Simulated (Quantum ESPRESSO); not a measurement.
# Run report: Y, relaxation of cell and atoms (part 1 of 3)

System: Y (2 atoms in the cell).
Method: Kohn-Sham DFT of a periodic cell, PBE, SSSP 1.3 efficiency PBE, no spin polarisation (Quantum ESPRESSO 7.5).

The structure derives from an entry of the Crystallography Open Database.

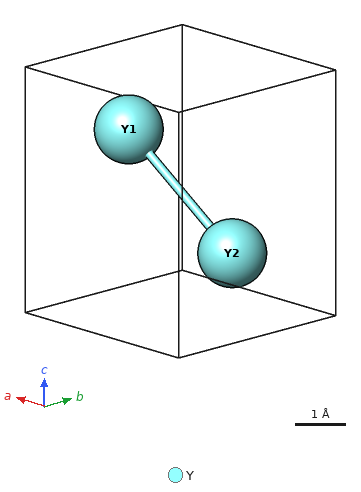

The structure (ball-and-stick view of the cell of the calculation, seen at an oblique angle; atoms are numbered from 1 in the order of the input). An atom can appear more than once, as a periodic image.

Key numbers:

```json
{"quantity": "outcome", "value": "converged"}
{"quantity": "space group (tolerance 0.01 Å)", "value": "P6₃/mmc (194)"}
{"quantity": "electrons treated", "value": "22"}
{"quantity": "free energy", "value": "−2379.4041 eV"}
{"quantity": "Fermi energy", "value": "15.195 eV"}
{"quantity": "gap on the k-point mesh", "value": "none (metallic)"}
{"quantity": "pressure", "value": "30.01 GPa"}
{"quantity": "final volume", "value": "43.61 Å³"}
{"quantity": "largest force (length of the vector) at the end", "value": "under 0.001 eV/Å"}
{"quantity": "final cell", "value": "a = 3.156 Å, b = 3.156 Å, c = 5.057 Å, α = 90.00°, β = 90.00°, γ = 120.00°"}
{"quantity": "hardware", "value": "1 thread of Arm Neoverse V1, 24 GiB of memory available, shared host"}
{"quantity": "wall time", "value": "4.8 min"}
{"quantity": "peak memory", "value": "0.36 GiB"}
```

Notes on the run: negative rho. The cell is under a pressure of 30 GPa at this level, so it is not at its volume of zero pressure.

Input file:
```
&CONTROL
  calculation = 'vc-relax'
  prefix = 'pwscf'
  outdir = './tmp'
  pseudo_dir = './pseudo'
  tprnfor = .true.
  tstress = .true.
  disk_io = 'low'
  nstep = 40
  forc_conv_thr = 0.0004
  etot_conv_thr = 1d-05
/
&SYSTEM
  ibrav = 0
  nat = 2
  ntyp = 1
  ecutwfc = 63
  ecutrho = 506
  nbnd = 18
  occupations = 'smearing'
  smearing = 'fd'
  degauss = 0.00367493
/
&ELECTRONS
  conv_thr = 4d-10
  electron_maxstep = 120
  mixing_beta = 0.5
/
&IONS
  ion_dynamics = 'bfgs'
/
&CELL
  cell_dynamics = 'bfgs'
  press = 300
  press_conv_thr = 0.3
/
ATOMIC_SPECIES
Y     88.9058 Y_pbe_v1.uspp.F.UPF
CELL_PARAMETERS bohr
   6.8925870670    0.0000000000    0.0000000000
  -3.4462935335    5.9691554979    0.0000000000
   0.0000000000    0.0000000000   10.8292645298
ATOMIC_POSITIONS bohr
Y      3.4462935338    1.9897184991    8.1219483973
Y     -0.0000000003    3.9794369988    2.7073161324
K_POINTS automatic
8 8 5 0 0 0
```

Launched with:
```bash
OMP_NUM_THREADS=1 pw.x -in pw.in > pw.out
```

Output:
```
This program is part of the open-source Quantum ESPRESSO suite
     for quantum simulation of materials; please cite
         "P. Giannozzi et al., J. Phys.:Condens. Matter 21 395502 (2009);
         "P. Giannozzi et al., J. Phys.:Condens. Matter 29 465901 (2017);
         "P. Giannozzi et al., J. Chem. Phys. 152 154105 (2020);
          URL
     in publications or presentations arising from this work. More details at

     Message from routine setup:
     using ibrav=0 with symmetry is DISCOURAGED, use correct ibrav instead

     G-vector sticks info
     --------------------
     sticks:   dense  smooth     PW     G-vecs:    dense   smooth      PW
     Sum        1651     823    241                85619    30157    4721

     Using Slab Decomposition

     bravais-lattice index     =            0
     lattice parameter (alat)  =       6.8926  a.u.
     unit-cell volume          =     445.5476 (a.u.)^3
     number of atoms/cell      =            2
     number of atomic types    =            1
     number of electrons       =        22.00
     number of Kohn-Sham states=           18
     kinetic-energy cutoff     =      63.0000  Ry
     charge density cutoff     =     506.0000  Ry
     scf convergence threshold =      4.0E-10
     mixing beta               =       0.5000
     number of iterations used =            8  plain     mixing
     energy convergence thresh.=      1.0E-05
     force convergence thresh. =      4.0E-04
     press convergence thresh. =      3.0E-01
     Exchange-correlation= SLA  PW   PBE  PBE
                           (   1   4   3   4   0   0   0)
     nstep                     =           40

     celldm(1)=   6.892587  celldm(2)=   0.000000  celldm(3)=   0.000000
     celldm(4)=   0.000000  celldm(5)=   0.000000  celldm(6)=   0.000000

     crystal axes: (cart. coord. in units of alat)
               a(1) = (   1.000000   0.000000   0.000000 )
               a(2) = (  -0.500000   0.866025   0.000000 )
               a(3) = (   0.000000   0.000000   1.571147 )

     reciprocal axes: (cart. coord. in units 2 pi/alat)
               b(1) = (  1.000000  0.577350 -0.000000 )
               b(2) = (  0.000000  1.154701  0.000000 )
               b(3) = (  0.000000 -0.000000  0.636478 )

     PseudoPot. # 1 for Y  read from file:
     Y_pbe_v1.uspp.F.UPF
     Pseudo is Ultrasoft + core correction, Zval = 11.0
     Generated by new atomic code, or converted to UPF format
     Using radial grid of  885 points,  6 beta functions with:
                l(1) =   0
                l(2) =   0
                l(3) =   1
                l(4) =   1
                l(5) =   2
                l(6) =   2
     Q(r) pseudized with  6 coefficients,  rinner =    1.200   1.200   1.200
                                                       1.200   1.200

     atomic species   valence    mass     pseudopotential
     Y                11.00    88.90580     Y ( 1.00)

     24 Sym. Ops., with inversion, found (12 have fractional translation)

   Cartesian axes

     site n.     atom                  positions (alat units)
         1        Y      tau(   1) = (   0.5000000   0.2886751   1.1783599  )
         2        Y      tau(   2) = (  -0.0000000   0.5773503   0.3927866  )

     number of k points=    30  Fermi-Dirac smearing, width (Ry)=  0.0037
                       cart. coord. in units 2pi/alat
        k(    1) = (   0.0000000   0.0000000   0.0000000), wk =   0.0062500
        k(    2) = (   0.0000000   0.0000000   0.1272956), wk =   0.0125000
        k(    3) = (   0.0000000   0.0000000   0.2545911), wk =   0.0125000
        k(    4) = (   0.0000000   0.1443376   0.0000000), wk =   0.0375000
        k(    5) = (   0.0000000   0.1443376   0.1272956), wk =   0.0750000
        k(    6) = (   0.0000000   0.1443376   0.2545911), wk =   0.0750000
        k(    7) = (   0.0000000   0.2886751   0.0000000), wk =   0.0375000
        k(    8) = (   0.0000000   0.2886751   0.1272956), wk =   0.0750000
        k(    9) = (   0.0000000   0.2886751   0.2545911), wk =   0.0750000
        k(   10) = (   0.0000000   0.4330127   0.0000000), wk =   0.0375000
        k(   11) = (   0.0000000   0.4330127   0.1272956), wk =   0.0750000
        k(   12) = (   0.0000000   0.4330127   0.2545911), wk =   0.0750000
        k(   13) = (   0.0000000  -0.5773503   0.0000000), wk =   0.0187500
        k(   14) = (   0.0000000  -0.5773503   0.1272956), wk =   0.0375000
        k(   15) = (   0.0000000  -0.5773503   0.2545911), wk =   0.0375000
        k(   16) = (   0.1250000   0.2165064   0.0000000), wk =   0.0375000
        k(   17) = (   0.1250000   0.2165064   0.1272956), wk =   0.0750000
        k(   18) = (   0.1250000   0.2165064   0.2545911), wk =   0.0750000
        k(   19) = (   0.1250000   0.3608439   0.0000000), wk =   0.0750000
        k(   20) = (   0.1250000   0.3608439   0.1272956), wk =   0.1500000
        k(   21) = (   0.1250000   0.3608439   0.2545911), wk =   0.1500000
        k(   22) = (   0.1250000   0.5051815   0.0000000), wk =   0.0750000
        k(   23) = (   0.1250000   0.5051815   0.1272956), wk =   0.1500000
        k(   24) = (   0.1250000   0.5051815   0.2545911), wk =   0.1500000
        k(   25) = (   0.2500000   0.4330127   0.0000000), wk =   0.0375000
        k(   26) = (   0.2500000   0.4330127   0.1272956), wk =   0.0750000
        k(   27) = (   0.2500000   0.4330127   0.2545911), wk =   0.0750000
        k(   28) = (   0.2500000   0.5773503   0.0000000), wk =   0.0375000
        k(   29) = (   0.2500000   0.5773503   0.1272956), wk =   0.0750000
        k(   30) = (   0.2500000   0.5773503   0.2545911), wk =   0.0750000

     Dense  grid:    85619 G-vectors     FFT dimensions: (  50,  50,  80)

     Smooth grid:    30157 G-vectors     FFT dimensions: (  36,  36,  60)

     Check: negative core charge=   -0.000003

     Initial potential from superposition of free atoms

     starting charge      21.9911, renormalised to      22.0000

     negative rho (up, down):  8.697E-02 0.000E+00
     Starting wfcs are   26 randomized atomic wfcs

     Self-consistent Calculation

     iteration #  1     ecut=    63.00 Ry     beta= 0.50
     Davidson diagonalization with overlap
     ethr =  1.00E-02,  avg # of iterations =  2.0

     Threshold (ethr) on eigenvalues was too large:
     Diagonalizing with lowered threshold

     Davidson diagonalization with overlap
     ethr =  4.08E-05,  avg # of iterations =  4.1

     negative rho (up, down):  8.667E-02 0.000E+00

     total energy              =    -174.99674169 Ry
     estimated scf accuracy    <       0.01291848 Ry

     iteration #  2     ecut=    63.00 Ry     beta= 0.50
     Davidson diagonalization with overlap
     ethr =  5.87E-05,  avg # of iterations =  1.8

     negative rho (up, down):  8.685E-02 0.000E+00

     total energy              =    -174.99771990 Ry
     estimated scf accuracy    <       0.00156226 Ry

     iteration #  3     ecut=    63.00 Ry     beta= 0.50
     Davidson diagonalization with overlap
     ethr =  7.10E-06,  avg # of iterations =  2.4

     negative rho (up, down):  8.697E-02 0.000E+00

     total energy              =    -174.99789799 Ry
     estimated scf accuracy    <       0.00011026 Ry

     iteration #  4     ecut=    63.00 Ry     beta= 0.50
     Davidson diagonalization with overlap
     ethr =  5.01E-07,  avg # of iterations =  2.4

     negative rho (up, down):  8.687E-02 0.000E+00

     total energy              =    -174.99790910 Ry
     estimated scf accuracy    <       0.00000111 Ry

     iteration #  5     ecut=    63.00 Ry     beta= 0.50
     Davidson diagonalization with overlap
     ethr =  5.06E-09,  avg # of iterations =  4.0

     negative rho (up, down):  8.686E-02 0.000E+00

     total energy              =    -174.99791040 Ry
     estimated scf accuracy    <       0.00000041 Ry

     iteration #  6     ecut=    63.00 Ry     beta= 0.50
     Davidson diagonalization with overlap
     ethr =  1.88E-09,  avg # of iterations =  1.0

     negative rho (up, down):  8.681E-02 0.000E+00

     total energy              =    -174.99791027 Ry
     estimated scf accuracy    <       0.00000025 Ry

     iteration #  7     ecut=    63.00 Ry     beta= 0.50
     Davidson diagonalization with overlap
     ethr =  1.16E-09,  avg # of iterations =  2.0

     negative rho (up, down):  8.681E-02 0.000E+00

     total energy              =    -174.99791033 Ry
     estimated scf accuracy    <       0.00000002 Ry

     iteration #  8     ecut=    63.00 Ry     beta= 0.50
     Davidson diagonalization with overlap
     ethr =  7.38E-11,  avg # of iterations =  2.0

     negative rho (up, down):  8.681E-02 0.000E+00

     total energy              =    -174.99791033 Ry
     estimated scf accuracy    <          6.2E-10 Ry

     iteration #  9     ecut=    63.00 Ry     beta= 0.50
     Davidson diagonalization with overlap
     ethr =  2.83E-12,  avg # of iterations =  2.4

     negative rho (up, down):  8.681E-02 0.000E+00

     End of self-consistent calculation

          k = 0.0000 0.0000 0.0000 (  3765 PWs)   bands (ev):

   -33.1973 -33.1256 -13.4764 -13.0108 -13.0108 -12.9236 -12.9236 -12.8917
     4.8371   7.6402  10.3329  11.2299  11.2299  11.5177  11.8283  11.8283
    12.2681  12.2681

          k = 0.0000 0.0000 0.1273 (  3741 PWs)   bands (ev):

   -33.1905 -33.1325 -13.4234 -13.0025 -13.0025 -12.9506 -12.9320 -12.9320
     5.0931   7.4320  10.1629  11.1166  11.1166  11.2721  11.6262  11.6262
    12.6572  12.6572

          k = 0.0000 0.0000 0.2546 (  3748 PWs)   bands (ev):

   -33.1727 -33.1505 -13.2819 -13.1015 -12.9808 -12.9808 -12.9539 -12.9539
     5.7955   6.7206  10.2132  10.7061  11.0814  11.0814  11.2799  11.2799
    13.4231  13.4231

          k = 0.0000 0.1443 0.0000 (  3763 PWs)   bands (ev):

   -33.1898 -33.1230 -13.4496 -13.0646 -13.0289 -12.9798 -12.9308 -12.9044
     5.1607   7.9399  10.0210  10.6074  11.4877  11.5352  11.8938  11.9629
    11.9837  12.1152

          k = 0.0000 0.1443 0.1273 (  3760 PWs)   bands (ev):

   -33.1835 -33.1294 -13.4041 -13.0528 -13.0196 -13.0156 -12.9402 -12.9304
     5.4056   7.7308   9.8378  10.6429  11.2672  11.3485  11.4706  11.8503
    12.5228  12.5910

          k = 0.0000 0.1443 0.2546 (  3759 PWs)   bands (ev):

   -33.1669 -33.1462 -13.2837 -13.1331 -13.0184 -12.9952 -12.9752 -12.9649
     6.0831   6.9977   9.9571  10.5122  10.8622  11.1736  11.3012  11.5081
    13.3266  13.3990

          k = 0.0000 0.2887 0.0000 (  3773 PWs)   bands (ev):

   -33.1709 -33.1175 -13.3773 -13.1953 -13.1094 -13.0704 -12.9500 -12.9425
     6.0338   8.5561   9.3898   9.8596  10.9927  11.3571  11.4796  12.4125
    12.6610  12.9169

          k = 0.0000 0.2887 0.1273 (  3772 PWs)   bands (ev):

   -33.1658 -33.1227 -13.3641 -13.1713 -13.1371 -13.0590 -12.9617 -12.9534
     6.2355   8.3640   9.2776   9.9420  10.8885  11.2406  11.5234  12.4430
    12.8776  12.8985

          k = 0.0000 0.2887 0.2546 (  3765 PWs)   bands (ev):

   -33.1525 -33.1360 -13.3164 -13.2371 -13.0760 -13.0292 -12.9988 -12.9920
     6.8041   7.6166   9.5627   9.9915  10.6126  10.9224  11.7192  12.0891
    13.3905  13.5001

          k = 0.0000 0.4330 0.0000 (  3765 PWs)   bands (ev):

   -33.1495 -33.1145 -13.3265 -13.2847 -13.2317 -13.1096 -13.0006 -12.9709
     7.1418   8.5779   8.8679   9.5087  10.9893  11.0969  11.2082  13.6993
    13.7192  13.9972

          k = 0.0000 0.4330 0.1273 (  3766 PWs)   bands (ev):

   -33.1462 -33.1178 -13.3804 -13.2807 -13.1875 -13.0966 -12.9935 -12.9844
     7.2254   8.4391   8.9838   9.5819  10.8027  11.1898  11.2838  13.4887
    13.7132  13.8674

          k = 0.0000 0.4330 0.2546 (  3755 PWs)   bands (ev):

   -33.1374 -33.1266 -13.3948 -13.3522 -13.0816 -13.0622 -13.0194 -13.0111
     7.5060   7.9753   9.3813   9.6863  10.6601  10.8548  11.8224  12.6334
    13.9440  14.0740

          k = 0.0000-0.5774 0.0000 (  3752 PWs)   bands (ev):

   -33.1387 -33.1152 -13.3807 -13.2806 -13.2300 -13.1254 -13.0410 -12.9799
     7.8257   8.3090   8.6733   9.3680  10.8617  10.9590  11.5269  14.4801
    14.8255  14.9368

          k = 0.0000-0.5774 0.1273 (  3766 PWs)   bands (ev):

   -33.1364 -33.1174 -13.4164 -13.3263 -13.1655 -13.1118 -13.0215 -12.9940
     7.7097   8.2815   9.0494   9.2558  10.9651  11.1719  11.2707  13.9992
    14.5646  14.7988

          k = 0.0000-0.5774 0.2546 (  3778 PWs)   bands (ev):

   -33.1305 -33.1233 -13.4361 -13.3998 -13.0758 -13.0715 -13.0308 -13.0183
     7.7330   8.0135   9.4065   9.5468  10.8546  10.9355  11.7951  12.7793
    14.6312  14.7258

          k = 0.1250 0.2165 0.0000 (  3759 PWs)   bands (ev):

   -33.1766 -33.1190 -13.3998 -13.1389 -13.1085 -13.0288 -12.9560 -12.9300
     5.7642   8.4410   9.5798   9.9896  11.0890  11.3172  11.7720  12.1722
    12.2642  12.7968

          k = 0.1250 0.2165 0.1273 (  3776 PWs)   bands (ev):

   -33.1711 -33.1245 -13.3729 -13.1243 -13.1156 -13.0439 -12.9667 -12.9413
     5.9834   8.2363   9.4204  10.0708  11.0388  11.2227  11.5547  12.1888
    12.5525  12.9471

          k = 0.1250 0.2165 0.2546 (  3764 PWs)   bands (ev):

   -33.1568 -33.1390 -13.2992 -13.2013 -13.0590 -13.0355 -12.9923 -12.9816
     6.5981   7.4655   9.6596  10.1360  10.6346  10.9419  11.6314  11.8833
    13.2225  13.5863

          k = 0.1250 0.3608 0.0000 (  3765 PWs)   bands (ev):

   -33.1562 -33.1149 -13.3157 -13.2597 -13.2047 -13.0943 -12.9907 -12.9798
     6.7943   8.8756   9.0722   9.4686  10.8522  10.9567  11.3479  12.8994
    13.2904  13.8910

          k = 0.1250 0.3608 0.1273 (  3765 PWs)   bands (ev):

   -33.1523 -33.1189 -13.3498 -13.2468 -13.1728 -13.0993 -13.0063 -12.9696
     6.9457   8.6755   9.0957   9.5781  10.6742  11.1111  11.2484  12.7838
    13.4916  13.7023

          k = 0.1250 0.3608 0.2546 (  3763 PWs)   bands (ev):

   -33.1420 -33.1292 -13.3517 -13.3051 -13.0990 -13.0736 -13.0279 -12.9869
     7.3804   8.0225   9.4660   9.7335  10.4514  10.6760  11.7163  12.3454
    13.7562  13.8243

          k = 0.1250 0.5052 0.0000 (  3772 PWs)   bands (ev):

   -33.1387 -33.1151 -13.3520 -13.2585 -13.2310 -13.1466 -13.0399 -13.0128
     7.8175   8.6166   8.7568   9.3049  10.7304  10.9312  11.4661  13.8625
    14.2872  14.7528

          k = 0.1250 0.5052 0.1273 (  3761 PWs)   bands (ev):

   -33.1365 -33.1174 -13.3875 -13.3063 -13.1830 -13.1178 -13.0433 -13.0010
     7.7968   8.5343   8.9895   9.3746  10.6791  10.8180  11.4974  13.6074
    14.0610  14.5201

          k = 0.1250 0.5052 0.2546 (  3770 PWs)   bands (ev):
```
